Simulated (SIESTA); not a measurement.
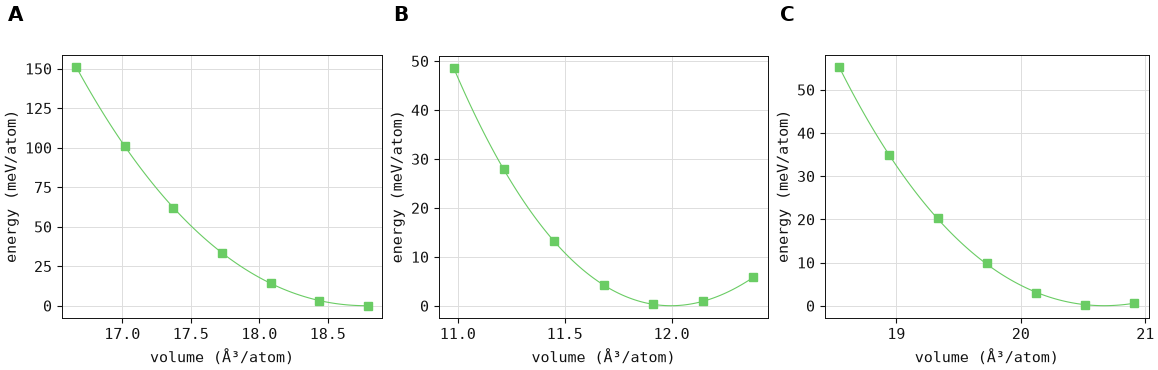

Each panel shows the energy against volume for one of these solids: BP, F-43m (No. 216); MoS₂, P1 (No. 1); ZnS, F-43m (No. 216).

Computed with SIESTA 5.4.2: DFT in numerical atomic orbitals with pseudopotentials, no spin polarisation; energies at scaled volumes of the given cell, shape and fractions fixed, counted from the fit's minimum, third-order Birch-Murnaghan fit. Level: PBE-libxc.

> Match the panels to the solids.

A is MoS₂ (energy from 0 meV/atom to 151 meV/atom, V0 18.78 Å³/atom, B0 166 GPa); B is BP (energy from 0.27 meV/atom to 48.60 meV/atom, V0 12 Å³/atom, B0 158 GPa); C is ZnS (energy from 0.13 meV/atom to 55.23 meV/atom, V0 20.67 Å³/atom, B0 65.6 GPa).

For MoS₂, limits of the calculation: basis without polarisation orbitals; the fit and the printed pressures may not fully agree, or the minimum may lie near the end of the range; the atomic fractions, and in a volume scan the shape, are frozen while scaling, which makes layered, chain and framework solids too stiff.

For ZnS, limits of the calculation: short basis over semicore shells; valence orbitals made in semicore potential.

Time and hardware: 3 timed runs behind this (PBE-libxc equation of state; inputs of 2 to 3 atoms) took 48 s to 3.4 min of wall time each, on one thread of Arm Neoverse V2 or Intel Xeon 6975P-C (Granite Rapids). The hosts were shared with other jobs, which can slow a run.
